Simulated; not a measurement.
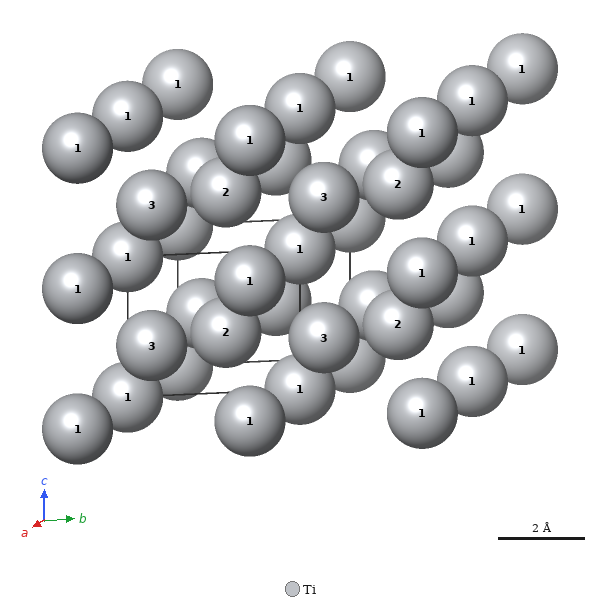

Fig. 1: The structure as given in the input (spheres-only view of the cell of the calculation, repeated 2 × 2 × 2, seen slightly off an axis; atoms are numbered from 1 in the order of the input). An atom can appear more than once, as a periodic image.

# Run report: Ti, single-point calculation

The run: single-point calculation of Ti (P6/mmm, 3 atoms in the cell). Method and program: DFT PBEsol, scalar-relativistic, plane waves, PAW, no spin polarisation.

The structure derives from a Materials Project entry. It belongs to a series of runs on one base structure; here: ratio of the length along z to the lengths across it x 1.3, volume and fractional coordinates fixed. Figures and captions count atoms from 1; the log counts them from 0 in places.

### Input
```yaml
crystal:
  lattice:
    - [4.1371811392, 0.0, 0.0]
    - [-2.0685905696, 3.5829039666, 0.0]
    - [0.0, 0.0, 3.3337506593]
  atoms:
    - { symbol: Ti, position: [0.0, 0.0, 0.0] }
    - { symbol: Ti, position: [0.3333333333, 0.6666666667, 0.5] }
    - { symbol: Ti, position: [0.6666666667, 0.3333333333, 0.5] }
basis:
  ecutwfc: 420
kpoints:
  mp_grid: { grid: [12, 12, 18] }
hamiltonian:
  xc: pbesol
scf:
  occupations: { method: gaussian, width: 0.15 }
output:
  forces: true
  stress: true
  eigenvalues: true
  write_density: true
  write_potential: true
  elf: true
  volumetric_format: npy
```

Launch command:
```bash
dft run input.yaml --threads 1 --pin off --max-ram 2560MiB --backend cpu --events-out ev --progress --plain --runs-dir out
```

### Log
```
Engine: dft, x86_64-unknown-linux-gnu
Pseudopotentials: kind: paw
Pseudopotential: Ti, paw, valence charge 12, recommended cutoff 420 eV (normal), Ti.paw
Functional definition: PBEsol
  exchange = pbesol_x
  correlation = pbesol_c
Crystal: 3 atoms, lattice volume = 49.417 Å³
Basis set: ecut = 420 eV, 947 PW (Γ), exchange–correlation on 60×60×48 points (8 copies of the dense FFT grid, shifted against one another)
Bands: 22, of which v1, the nominal top of the filled ones, is band 18 counted from 1 (17 counted from 0)
Symmetry: 24 space group operations
Space group: P6/mmm (ITA 191), of the structure as read, at distance tolerance 3.7e-5 Å
k-points: 190 of 2592
Non-local potential: Ti, projectors of the file, l = 0: 3, l = 1: 2, l = 2: 3, l = 3: 1
PAW form: soft (Blöchl's): semilocal exchange-correlation on the pseudo side does not see the compensation charge
PAW frozen core: Ti, regenerated for the run's functional, and the local potential with it (the file was generated under x = pbe(κ = 0.804, μ = 0.2195149727645171), c = pbe(β = 0.06672455060314922))
PAW one-centre angular grid: Ti, 590 points (default); XC on 64 Gauss nodes
Initial density: superposition of atomic densities (neutral atoms: chi_scale 0, normalization atom), corrected by the library's trained network
Initial wavefunctions: pseudopotential atomic-orbital guess
Functional: x = pbesol(κ = 0.804, μ = 0.12345679012345678), c = pbesol(β = 0.046)
SCF iter   1: F=—  HF=-7420.866613 eV  |F-HF|=—  |Δ(HF+E_count)|=         —  Δρ=1.37e-2  dr2=1.47e-1  ethr=1.77e-3  ⟨swp⟩=4.0  Hψ=13780  notcnv=0
preconditioner: auto → Kerker (q_TF=auto, 2.588 Å⁻¹)  [metal: Δε(μ)=0.002 eV  Ē_g=2.646 eV  σ=0.150 eV  W_gap=0.01  n_scr=20 (ndim 8)  ℏωp=18.3 eV  f_vac=0.000  D(μ)=3.56/eV (n_scr^D=44)]
SCF iter   2: F=—  HF=-7420.851698 eV  |F-HF|=—  |Δ(HF+E_count)|=   1.49e-2  Δρ=5.03e-3  dr2=1.94e-2  ethr=4.10e-4  ⟨swp⟩=1.9  Hψ=6133  notcnv=0
SCF iter   3: F=—  HF=-7420.849559 eV  |F-HF|=—  |Δ(HF+E_count)|=   2.14e-3  Δρ=1.14e-3  dr2=4.48e-4  ethr=5.38e-5  ⟨swp⟩=2.0  Hψ=4956  notcnv=0
SCF iter   4: F=—  HF=-7420.849512 eV  |F-HF|=—  |Δ(HF+E_count)|=   4.72e-5  Δρ=2.35e-4  dr2=3.17e-5  ethr=1.25e-6  ⟨swp⟩=2.5  Hψ=6202  notcnv=0
SCF iter   5: F=—  HF=-7420.849444 eV  |F-HF|=—  |Δ(HF+E_count)|=   6.82e-5  Δρ=4.13e-5  dr2=1.04e-6  ethr=8.79e-8  ⟨swp⟩=2.2  Hψ=5396  notcnv=0
SCF iter   6: F=-7420.849444 eV  HF=-7420.849444 eV  |F-HF|=4.53e-8  |Δ(HF+E_count)|=   5.36e-8  Δρ=9.95e-6  dr2=5.79e-8  ethr=2.78e-10  ⟨swp⟩=8.1  Hψ=25772  notcnv=0
SCF 1 converged in 6 iterations: F = -7420.849444 eV  dr2 = 5.79e-8
  greatest PAW one-centre occupation: 0.999 electrons in one spin orbital (limit 2), on the Ti atom at site 0 (counted from 0), in its partial waves of l = 0
```

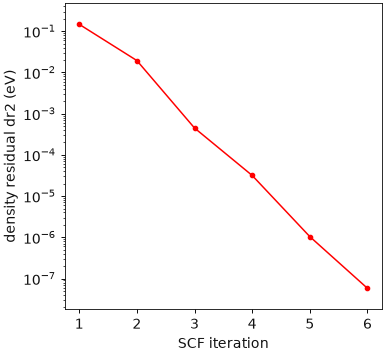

Fig. 2: Convergence of the self-consistent field: density residual dr2 against the SCF iteration. The residual falls at every step.

```
SCF converged after 6 iterations
Free energy (F): -7420.849444 eV
Harris-Foulkes:  -7420.849444 eV  (|F-HF|=4.53e-8)
Internal energy: -7420.808874 eV  (E = F + TS)
E sigma→0 (E₀):  -7420.829159 eV
Entropy (-TS):   -0.040570 eV (-13.523 meV/atom)
Fermi energy:    13.866255 eV
--- Per-component energies (eV) ---
  E_band       = -442.870984
  E_kinetic    = 824.445835
  E_local      = -2453.562091  (includes V_loc(G=0)·N_el)
  E_nonlocal   = 31.806719
  E_hartree    = 1018.539474
  E_xc         = -291.556544
  E_vxc        = -366.501549  (∫ρ·V_xc dr)
  E_paw        = -3070.257852  (= ΣΔE_a)
  E_vpaw       = -516.136727  (= ΣTr[D̂ρ^β])
  E_aug_tail   = 0.000322  (compensation charges beyond the density's cutoff)
  E_ewald      = -3480.642890
  E_core_change = 0.418153  (= ΣΔE_core)
  E_smearing   = -0.040570  (= −TS)
  E_closure    = -0.000000  (closes the sum)
  Σ components = -7420.849444   (vs F -7420.849444, Δ=0.00e0)
--- Forces (eV/Å), atoms counted from 1 ---
  atom   1  Ti     0.00000000     0.00000000     0.00000000
  atom   2  Ti    -0.00000000    -0.00000000     0.00000000
  atom   3  Ti     0.00000000     0.00000000    -0.00000000
  max |Σ_I F_I| component: 7.40e-17 eV/Å
--- Stress (GPa, compression-positive) ---
        8.778050       0.000000       0.000000
       -0.000000       8.778050      -0.000000
        0.000000      -0.000000     -15.629203
  P = ⅓ Tr σ = 0.6423 GPa (6.423 kbar)
--- Band table (eV; the first three rows and the last of 190) ---
  k-point 0: bands = ["-42.6364", "-42.2937", "-41.8077", "-19.1705", "-19.1705", "-19.0660", "-19.0660", "-18.9132", "-18.4425", "-18.1854", "-17.9313", "-17.9313", "7.9164", "11.4895", "13.7304", "13.7304", "13.7860", "13.7860", "14.6813", "14.6813", "14.6846", "14.6846"]
  k-point 1: bands = ["-42.6355", "-42.2941", "-41.8075", "-19.1701", "-19.1701", "-19.0646", "-19.0646", "-18.9139", "-18.4484", "-18.1879", "-17.9324", "-17.9324", "7.9675", "11.5135", "13.5945", "13.5945", "13.6844", "13.6844", "14.7809", "14.7809", "14.7870", "14.7870"]
  k-point 2: bands = ["-42.6329", "-42.2954", "-41.8069", "-19.1689", "-19.1689", "-19.0607", "-19.0607", "-18.9158", "-18.4656", "-18.1949", "-17.9353", "-17.9353", "8.1191", "11.5805", "13.3075", "13.3075", "13.4644", "13.4644", "14.9465", "14.9465", "15.0089", "15.0089"]
  k-point 189: bands = ["-42.6044", "-42.0595", "-42.0595", "-19.4674", "-19.0884", "-19.0884", "-18.7753", "-18.5639", "-18.5639", "-18.4008", "-18.4008", "-17.7689", "11.3995", "11.7769", "12.8251", "12.8251", "12.8578", "12.8578", "14.4781", "14.4781", "14.7544", "14.7544"]
```

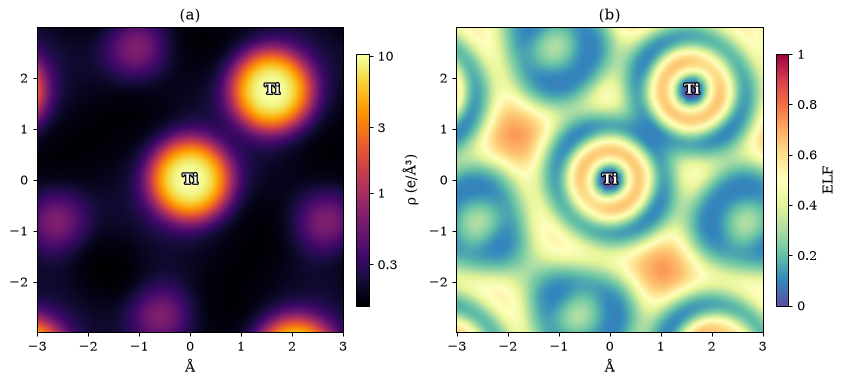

Fig. 3: (a) valence electron density; (b) ELF on the (111) plane of the conventional cell. Atoms in the plane: Ti. Ti–Ti (2.39 Å): ρ at the midpoint is about 0.32 e/Å³; the ELF is about 0.10 at the midpoint; no localised pair between them. Away from the nuclei the density in this plane falls to 0.15 e/Å³ at its lowest.The strong features right at Ti lie inside the PAW spheres (semicore, d or f shells) and say nothing about bonding. The plotted fields are those of the smooth pseudo-waves, so they aren't physical inside the PAW spheres.

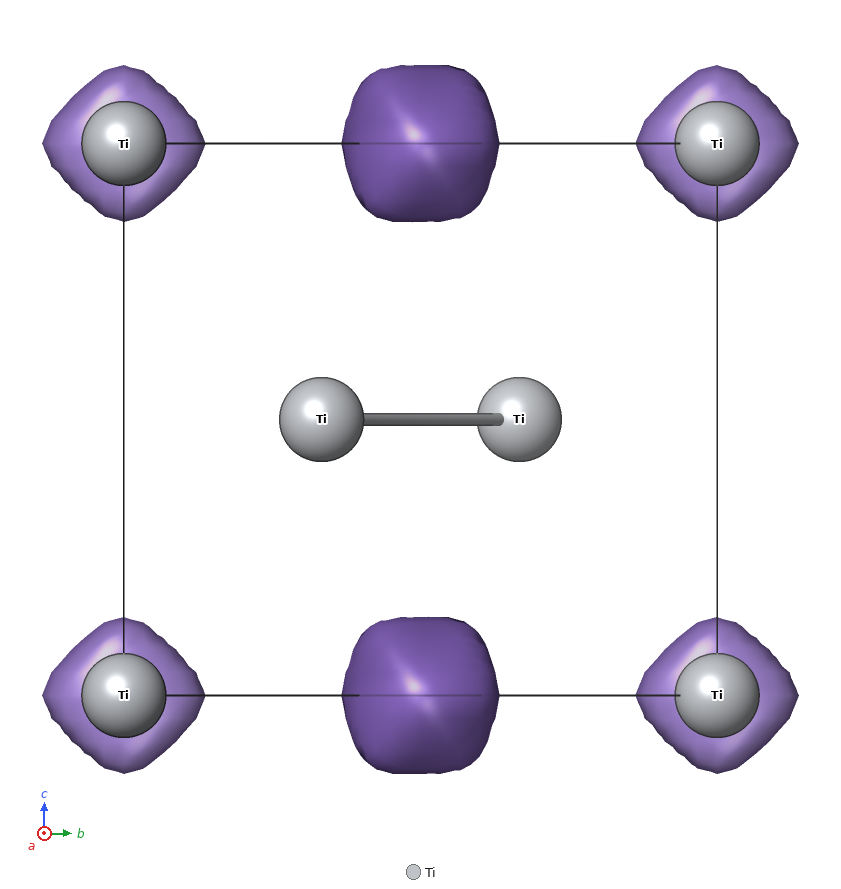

Fig. 4: Isosurface of the ELF at 0.6 (purple), seen along the a axis. Only the valence region is drawn (cores and ρ < 0.01 e/Å³ removed). Sticks mark near contacts. The outline is the cell set on symmetry axes. Profiles from the grid: Ti–Ti (2.39 Å): the ELF is about 0.10 at the midpoint (no shared electron pair).

### Key numbers

- outcome: converged
- space group (tolerance 0.01 Å): P6/mmm (191)
- electrons treated: 36
- free energy: −7420.8494 eV
- Fermi energy: 13.866 eV
- gap on the k-point mesh: none (metallic)
- pressure: 0.64 GPa
- largest force (length of the vector): under 0.001 eV/Å
- hardware: 1 thread of Intel Xeon (Sapphire Rapids), 32 GiB of memory available, shared host
- wall time: 10 s
- peak memory: 0.5 GiB
